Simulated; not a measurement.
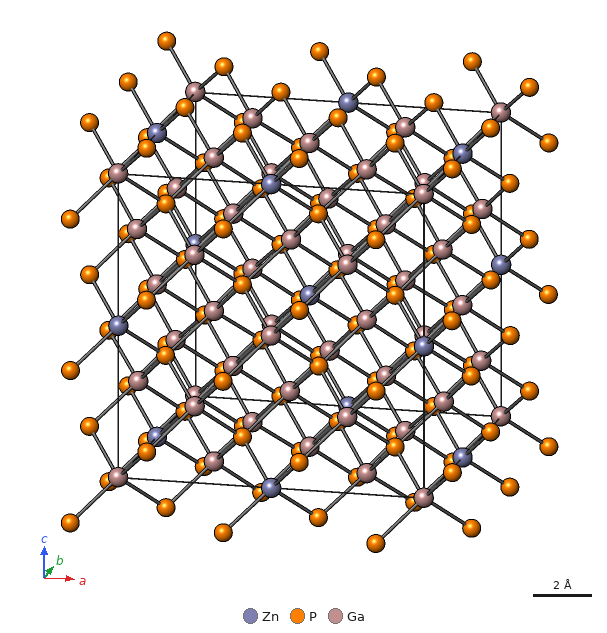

An orthographic ball-and-stick view of the structure, slightly off an axis. The edges of the drawn cell (a repeat of the simulation cell) are marked. Some atoms of the next cells are drawn as well.

The composition is ZnGa7P8.

> Describe the environment of the Zn atoms.

Each Zn has four P in a tetrahedral arrangement at about 2.4 Å.

> Which atoms are bonded to Ga?

Four P in a tetrahedral arrangement at about 2.4 Å.

> What kind of network do the bonds form?

The bonds build a three-dimensional framework.

The structure was taken from a structure listed in the Materials Project, repeated into a supercell with a point defect put in. The atoms were relaxed in a fixed cell with DFT PBE, scalar-relativistic, plane waves, PAW.

Cost: the PBE relaxation behind this (16 atoms in its input) needed 3.5 min of wall time on 4 threads of Intel Xeon at 2.7 GHz, with a peak memory of 1.3 GiB. The host was shared with other jobs. The program was a development build.
